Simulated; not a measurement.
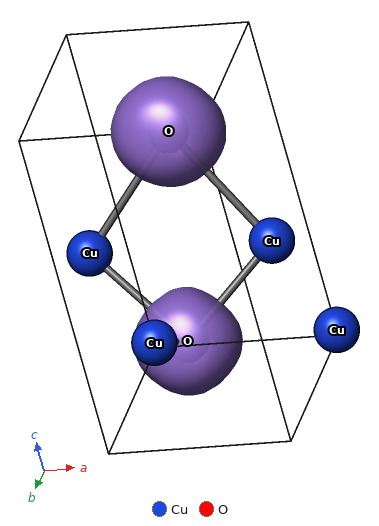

CuO. Isosurface of the ELF at 0.65 (purple), seen at an oblique angle. Core shells and regions of very low density are left out. Sticks mark near contacts.

Space group P1; a cell that goes back to a database of computed crystals (as listed there, or changed since), not necessarily the ambient phase; not relaxed (largest force 1.7 eV/Å); computed pressure about −13 GPa in this cell.

Method: Kohn-Sham DFT of a periodic cell, LDA, built-in PAW.

The calculation's input:

```
crystal:
  lattice:
    - [0.1870412921, -2.1429295228, -2.0155306596]
    - [-1.9924266127, 0.1048586121, -1.9333479797]
    - [2.3509910112, 2.2549458814, -4.3301189699]
  atoms:
    - { symbol: Cu, position: [0.45623224, 0.53068563, 0.48541174] }
    - { symbol: Cu, position: [0.97428428, 0.98586739, 0.0243612] }
    - { symbol: O, position: [0.80166267, 0.74472112, 0.73928024] }
    - { symbol: O, position: [0.26782081, 0.23872587, 0.25094681] }
hamiltonian:
  xc: lda
  pseudopotentials: { kind: paw }
kpoints:
  mp_grid: { grid: [10, 10, 5] }
scf:
  occupations: { method: fermi_dirac, width: 0.05 }
output:
  forces: true
  stress: true
  eigenvalues: true
  write_density: true
  write_potential: true
  elf: true
  volumetric_format: npy
```

Command:

```sh
dft run input.yaml --threads 2 --pin off --max-ram 5632MiB --backend cpu --events-out ev --progress --plain --runs-dir out
```

Below, planes, directions and counts refer to the conventional cell (a = 2.78 Å, b = 2.95 Å, c = 5.41 Å, α = 93.73°, β = 104.63°, γ = 113.76°).

> Identify the bonds, lone pairs and shells in this picture.

The ELF exceeds this value in two regions wrapped around O (the valence shell of each), counted in one cell of 4 atoms. Regions shared between cells count once.

Values along some short contacts:
Cu–O (1.97 Å): the ELF peaks at about 0.80 in the valence shell of O, 0.6 Å from its nucleus, and is about 0.20 at the midpoint: no localised pair shows between them. Cu–O (2.01 Å): the ELF peaks at about 0.80 in the valence shell of O, 0.6 Å from its nucleus, and is about 0.20 at the midpoint (no shared electron pair shows on this line).

> Does the calculation give a band gap?

It has no gap at the Fermi level in this calculation; for some compounds with open d or f shells that is a failure of the functional, or of the magnetic order tried, and not a property.

The LDA single point behind this (4 atoms in its input) took 19 s of wall time on 2 threads of Arm Neoverse V1, with a peak memory of 0.47 GiB. The host was shared with other jobs. The program was a development build.
